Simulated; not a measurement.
## Geometry relaxation of C (part 5 of 5)

C (slab, 13 atoms in the cell); DFT PBEsol, scalar-relativistic, plane waves, PAW, spin-polarised; cutoff 420 eV, 11×8×1 k-mesh, Gaussian smearing of 0.05 eV, collinear spins. The structure derives from an entry of the Crystallography Open Database. The input holds or restrains some coordinates. It belongs to a series of runs on one base structure; here: C put at a hollow C-C-C site.

Geometry of the input (Å; fractional positions):
```
2.5129  0.0000  0.0000
0.0000  3.5538  0.0000
0.0000  0.0000  25.2823
C  0.5000  0.0000  0.3362
C  0.0000  0.2500  0.3362
C  0.0000  0.5000  0.3859
C  0.5000  0.7500  0.3859
C  0.5000  0.0000  0.4356
C  0.0000  0.2500  0.4356
C  0.0000  0.5012  0.4851
C  0.5000  0.7488  0.4851
C  0.5000  0.0098  0.5361
C  0.0000  0.2402  0.5361
C  0.0000  0.5296  0.5778
C  0.5000  0.7204  0.5778
C  0.5000  0.2599  0.5849
```

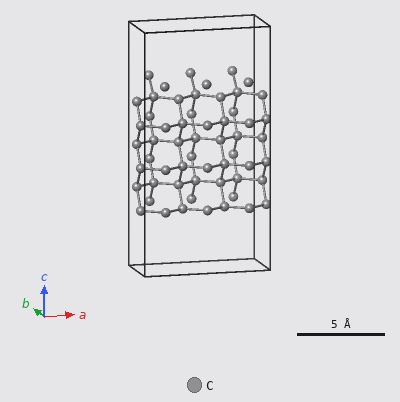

Fig. 1: The geometry at step 11 of the log (ball-and-stick view of the 3 × 1 repeat of the cell, with the vacuum cut short, seen slightly off an axis).

Trajectory as extended XYZ, continued
```
13
Lattice="2.5129 0.0000 0.0000 0.0000 3.5538 0.0000 0.0000 0.0000 25.2823" Properties=species:S:1:pos:R:3:forces:R:3 step=8 energy=-3196.59688
C     1.2565    0.0000    8.5000    0.0000   4.0298   1.0553
C     0.0000    0.8885    8.5000    0.0000  -4.0341   1.0487
C     0.0000    1.7769    9.7565    0.0000   0.9846  -0.9766
C     1.2565    2.6654    9.7565    0.0000  -0.9470  -0.9924
C     1.2565    0.0000   11.0129    0.0000   0.1575   0.2250
C     0.0000    0.8885   11.0129    0.0000  -0.5464   0.4097
C     0.0000    1.7638   12.2873    0.0000   0.3578   0.3310
C     1.2565    2.6541   12.2858    0.0000   0.1806   0.1028
C     1.2565   -0.0125   13.5550    0.0000  -0.3169  -0.0645
C     0.0000    0.8883   13.5946    0.0000  -0.7768  -0.9633
C     0.0000    1.6825   14.8884    0.0000   0.9797  -0.6126
C     1.2565    2.6304   14.8888    0.0000   0.3325   0.5509
C     1.2565    0.2592   15.9069    0.0000  -0.4023  -0.1122
13
Lattice="2.5129 0.0000 0.0000 0.0000 3.5538 0.0000 0.0000 0.0000 25.2823" Properties=species:S:1:pos:R:3:forces:R:3 step=9 energy=-3196.58710 accepted=F
C     1.2565    0.0000    8.5000    0.0000   4.0354   1.0485
C     0.0000    0.8885    8.5000    0.0000  -4.0363   1.0420
C     0.0000    1.7769    9.7565    0.0000   0.9155  -1.0839
C     1.2565    2.6654    9.7565    0.0000  -0.9162  -1.0556
C     1.2565    0.0000   11.0129    0.0000   0.3964  -0.1364
C     0.0000    0.8885   11.0129    0.0000  -0.3510  -0.1272
C     0.0000    1.7813   12.2598    0.0000  -0.0760  -0.0987
C     1.2565    2.6643   12.2648    0.0000  -0.0495  -0.1978
C     1.2565   -0.0072   13.5059    0.0000   1.1889  -0.3669
C     0.0000    0.8977   13.5231    0.0000  -0.2119  -0.1802
C     0.0000    1.8005   14.7303    0.0000  -0.3384   0.3811
C     1.2565    2.6957   14.7797    0.0000  -1.0250   1.0134
C     1.2565    0.1331   15.9295    0.0000   0.4690  -0.2400
13
Lattice="2.5129 0.0000 0.0000 0.0000 3.5538 0.0000 0.0000 0.0000 25.2823" Properties=species:S:1:pos:R:3:forces:R:3 step=10 energy=-3196.68177
C     1.2565    0.0000    8.5000    0.0000   4.0343   1.0530
C     0.0000    0.8885    8.5000    0.0000  -4.0338   1.0421
C     0.0000    1.7769    9.7565    0.0000   0.9309  -1.0414
C     1.2565    2.6654    9.7565    0.0000  -0.9336  -1.0335
C     1.2565    0.0000   11.0129    0.0000   0.3652   0.0056
C     0.0000    0.8885   11.0129    0.0000  -0.3432   0.0903
C     0.0000    1.7803   12.2717    0.0000  -0.1639   0.0557
C     1.2565    2.6626   12.2720    0.0000   0.0108   0.0896
C     1.2565   -0.0036   13.5250    0.0000   0.0357  -0.0246
C     0.0000    0.8858   13.5455    0.0000   0.1792  -0.2595
C     0.0000    1.7433   14.8107    0.0000   0.1735  -0.0012
C     1.2565    2.6646   14.8592    0.0000  -0.0349   0.0164
C     1.2565    0.2638   15.8855    0.0000  -0.2200   0.0073
13
Lattice="2.5129 0.0000 0.0000 0.0000 3.5538 0.0000 0.0000 0.0000 25.2823" Properties=species:S:1:pos:R:3:forces:R:3 step=11 energy=-3196.68833
C     1.2565    0.0000    8.5000    0.0000   4.0343   1.0525
C     0.0000    0.8885    8.5000    0.0000  -4.0339   1.0418
C     0.0000    1.7769    9.7565    0.0000   0.9293  -1.0474
C     1.2565    2.6654    9.7565    0.0000  -0.9307  -1.0345
C     1.2565    0.0000   11.0129    0.0000   0.3554  -0.0160
C     0.0000    0.8885   11.0129    0.0000  -0.3549   0.0345
C     0.0000    1.7787   12.2694    0.0000   0.0012  -0.0071
C     1.2565    2.6634   12.2719    0.0000  -0.0193   0.0011
C     1.2565   -0.0005   13.5211    0.0000   0.0317  -0.0714
C     0.0000    0.8901   13.5367    0.0000  -0.0363  -0.0195
C     0.0000    1.7502   14.7945    0.0000   0.0495   0.0397
C     1.2565    2.6582   14.8485    0.0000   0.0232   0.1016
C     1.2565    0.2247   15.8985    0.0000  -0.0495  -0.0754
13
Lattice="2.5129 0.0000 0.0000 0.0000 3.5538 0.0000 0.0000 0.0000 25.2823" Properties=species:S:1:pos:R:3:forces:R:3 step=12 energy=-3196.68874
C     1.2565    0.0000    8.5000    0.0000   4.0344   1.0523
C     0.0000    0.8885    8.5000    0.0000  -4.0338   1.0417
C     0.0000    1.7769    9.7565    0.0000   0.9282  -1.0496
C     1.2565    2.6654    9.7565    0.0000  -0.9289  -1.0368
C     1.2565    0.0000   11.0129    0.0000   0.3554  -0.0310
C     0.0000    0.8885   11.0129    0.0000  -0.3560   0.0261
C     0.0000    1.7789   12.2688    0.0000   0.0052   0.0031
C     1.2565    2.6631   12.2713    0.0000   0.0019  -0.0022
C     1.2565    0.0013   13.5186    0.0000  -0.0084  -0.0029
C     0.0000    0.8905   13.5360    0.0000   0.0154  -0.0324
C     0.0000    1.7523   14.7949    0.0000  -0.0048   0.0093
C     1.2565    2.6596   14.8496    0.0000   0.0088   0.0252
C     1.2565    0.2267   15.8934    0.0000  -0.0171  -0.0029
13
Lattice="2.5129 0.0000 0.0000 0.0000 3.5538 0.0000 0.0000 0.0000 25.2823" Properties=species:S:1:pos:R:3:forces:R:3 step=13 energy=-3196.68879
C     1.2565    0.0000    8.5000    0.0000   4.0344   1.0523
C     0.0000    0.8885    8.5000    0.0000  -4.0338   1.0416
C     0.0000    1.7769    9.7565    0.0000   0.9278  -1.0498
C     1.2565    2.6654    9.7565    0.0000  -0.9291  -1.0368
C     1.2565    0.0000   11.0129    0.0000   0.3566  -0.0306
C     0.0000    0.8885   11.0129    0.0000  -0.3554   0.0240
C     0.0000    1.7790   12.2688    0.0000  -0.0014  -0.0017
C     1.2565    2.6631   12.2713    0.0000  -0.0048   0.0004
C     1.2565    0.0007   13.5187    0.0000  -0.0009  -0.0078
C     0.0000    0.8902   13.5354    0.0000   0.0043   0.0030
C     0.0000    1.7510   14.7952    0.0000   0.0025   0.0013
C     1.2565    2.6584   14.8504    0.0000  -0.0009   0.0053
C     1.2565    0.2235   15.8943    0.0000   0.0006  -0.0013
```

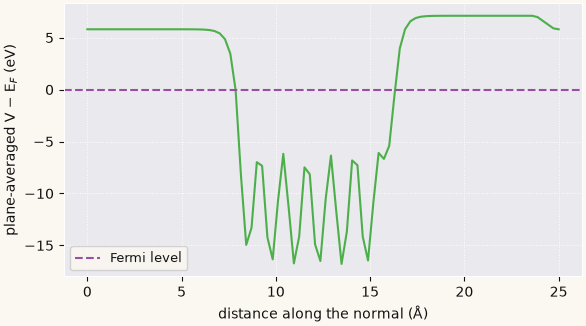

Fig. 2: Plane average of the electrostatic potential energy of an electron across the cell, from the Fermi level. The vacuum level lies 7.11 eV above the Fermi level on the upper side and 5.81 eV on the lower.

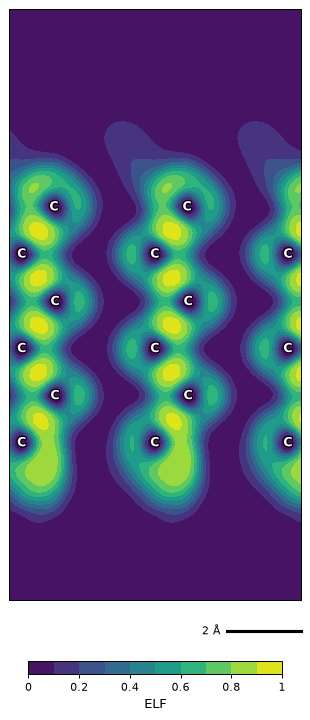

Fig. 3: ELF on the (100) plane of the calculation cell, a cut from vacuum to vacuum. Atoms in the plane: C. C–C (1.53 Å): the ELF peaks at about 0.95 between the atoms, which marks a covalent bond. The plotted fields are those of the smooth pseudo-waves, so they aren't physical inside the PAW spheres.

Summary

| quantity | value |
| --- | --- |
| outcome | converged under the restraints of the input |
| electrons treated | 52 |
| free energy | −3196.6888 eV |
| vacuum level above the Fermi level, top face | 7.11 eV |
| vacuum level above the Fermi level, bottom face | 5.81 eV |
| Fermi energy | 0.149 eV |
| gap on the k-point mesh | 0.22 eV |
| net moment of the cell | 0.00 μB |
| integrated absolute moment | 1.28 μB |
| final volume | 225.78 Å³ |
| vacuum level above the Fermi level (upper face) | 7.11 eV |
| largest force (length of the vector) at the end, held atoms and coordinates included | 4.169 eV/Å |
| hardware | 1 thread of Arm Neoverse V2, 24 GiB of memory available, shared host |
| wall time | 28 min |
| peak memory | 1.2 GiB |

Notes

The electronic state found may not be the lowest one. Notes on the run: the exchange-correlation potential is rough where the density is thin.
